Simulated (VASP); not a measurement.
This input was run:

INCAR:
```
PREC = Accurate
ENCUT = 520
EDIFF = 1E-6
ISMEAR = -1
SIGMA = 0.05
LREAL = F
LASPH = T
NELM = 100
ALGO = Normal
ISIF = 2
LWAVE = F
LCHARG = F
METAGGA = TPSS
LMIXTAU = T
NBANDS = 11
```

KPOINTS:
```
regular mesh
0
Gamma
  12 12 12
```

POSCAR:
```
BN
1.0
    1.2511217832      0.7223354983      3.3729344033
   -1.2511217832      0.7223354983      3.3729344033
    0.0000000000     -1.4446709966      3.3729344033
N B
1 1
Direct
    0.6672382000      0.6672382000      0.6672382000
    0.0003288000      0.0003288000      0.0003288000
```

KPOINTS_OPT:
```
path GLB1,BZGX,QFP1Z,LP
20
line-mode
reciprocal
 0.0000000000  0.0000000000  0.0000000000  G
 0.5000000000  0.0000000000  0.0000000000  L

 0.5000000000  0.0000000000  0.0000000000  L
 0.5000000000  0.1972419765 -0.1972419765  B1

 0.8027580235  0.5000000000  0.1972419765  B
 0.5000000000  0.5000000000  0.5000000000  Z

 0.5000000000  0.5000000000  0.5000000000  Z
 0.0000000000  0.0000000000  0.0000000000  G

 0.0000000000  0.0000000000  0.0000000000  G
 0.3486209883  0.0000000000 -0.3486209883  X

 0.6513790117  0.3486209883  0.0000000000  Q
 0.5000000000  0.5000000000  0.0000000000  F

 0.5000000000  0.5000000000  0.0000000000  F
 0.6513790117  0.6513790117  0.1972419765  P1

 0.6513790117  0.6513790117  0.1972419765  P1
 0.5000000000  0.5000000000  0.5000000000  Z

 0.5000000000  0.0000000000  0.0000000000  L
 0.8027580235  0.3486209883  0.3486209883  P
```

System: BN, space group R3m, 2 atoms in the primitive cell.

VASP 6.6.1; TPSS, VASP PAW PBE potentials, release 64 (N, B), no spin polarisation, no spin-orbit coupling, 12×12×12 k mesh, 520 eV cutoff, Fermi-Dirac smearing of 0.05 eV.

Predict the main features of the band structure and density of states. The path is Γ–L–B1|B–Z–Γ–X|Q–F–P1–Z|L–P.

The material is gapped. The gap along this path is 4.36 eV and indirect, from the valence-band top between Γ and X to the conduction-band bottom at F; the smallest direct gap is 4.85 eV, between Γ and X. The direct gaps are 5.61 eV at F, 6.66 eV at P and 6.66 eV at P1. Within the window shown, the tallest peak of the filled states lies 3.0 eV under the valence-band top, at about 0.91 states per eV and cell.

The PAW data sets were made with another functional. LDA, GGA and most meta-GGA functionals understate gaps. The cell is at 3 GPa in this functional. The usual form of BN is layered hexagonal. In reduced coordinates of the cell that was run, L is (0.5, 0, 0), B1 is (0.5, 0.197, −0.197), B is (0.803, 0.5, 0.197), Z is (0.5, 0.5, 0.5), X is (0.349, 0, −0.349), Q is (0.651, 0.349, 0), F is (0.5, 0.5, 0), P1 is (0.651, 0.651, 0.197) and P is (0.803, 0.349, 0.349).

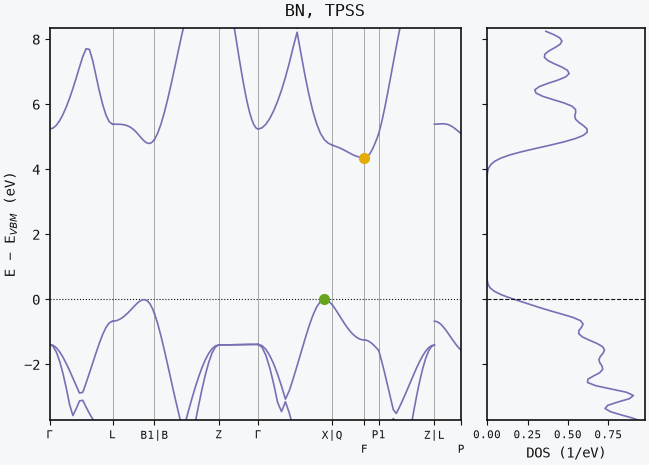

Band structure and density of states. Energies are counted from the top of the valence band. The DOS curve is built from the levels of the k mesh with Gaussians 0.55 eV wide, which also blur the band edges; ripples of that width can come from the mesh.

Timing: the TPSS band structure behind this (2 atoms in its input) took 3.7 min of wall time on one MPI rank of Intel Xeon 6975P-C (Granite Rapids). Launch command: `mpirun -np 1 vasp_std > vasp.out`. The host was shared, so the time is rough.
